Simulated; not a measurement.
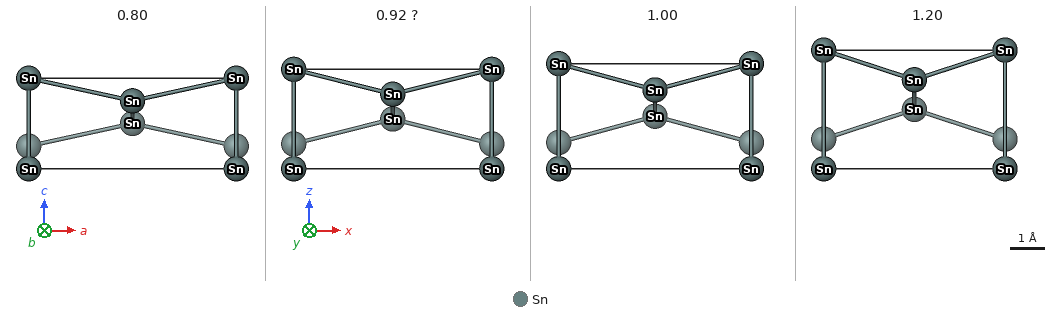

A crystal of Sn (I4_1/amd): the ratio of the cell's length along z to its lengths across, counted as 1 for the reference, is changed at fixed volume (a c/a path), with the atoms kept at their fractional coordinates. x, y and z are the Cartesian axes of the input. A ball-and-stick model of the conventional cell (2 times the calculation's cell), seen along the b axis. Lengths and directions refer to the drawn axes.

Level of theory: DFT PBEsol, scalar-relativistic, plane waves, PAW. Set-up: plane-wave cutoff 420 eV; k-point mesh 24 × 24 × 24; occupations gaussian; smearing width 0.15 eV; no spin polarisation. Energies (free energies at the smearing named) are counted from the relaxed crystal.

```json
{"axial ratio over its reference value": "0.80", "energy change (meV/atom)": "245.0"}
{"axial ratio over its reference value": "0.85", "energy change (meV/atom)": "114.0"}
{"axial ratio over its reference value": "0.92", "energy change (meV/atom)": "?"}
{"axial ratio over its reference value": "0.96", "energy change (meV/atom)": "3.6"}
{"axial ratio over its reference value": "1.00", "energy change (meV/atom)": "0.0"}
{"axial ratio over its reference value": "1.05", "energy change (meV/atom)": "10.8"}
{"axial ratio over its reference value": "1.10", "energy change (meV/atom)": "33.4"}
{"axial ratio over its reference value": "1.20", "energy change (meV/atom)": "100.0"}
```

One row is withheld. What is its energy?

A straight line between the two neighbours gives 43.7 meV/atom. A cubic through the four nearest rows (0.80, 0.85, 0.96, 1.00) gives, with Lagrange weights, (−0.1400)(245.0) + (0.4655)(114.0) + (0.9545)(3.6) + (−0.2800)(0.0) = 22.2 meV/atom. The calculation gives 22.9 meV/atom, so the cubic is 0.7 meV/atom too low and the straight line 20.8 meV/atom too high, as the curve bends upwards here.

The whole profile:

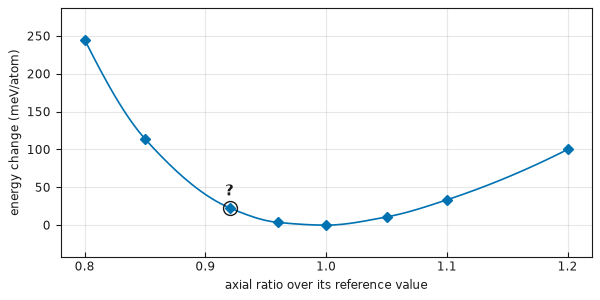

Timing: 8 of the runs behind this (PBEsol single point; inputs of 2 atoms) took 46 to 91 s of wall time each (median 67 s), on one thread of Intel Xeon at 2.7 GHz. Launch command: `dft run input.yaml --threads 1 --pin off --max-ram 2560MiB --backend cpu --events-out ev --progress --plain --runs-dir out`. The hosts were shared with other jobs. The program was a development build.
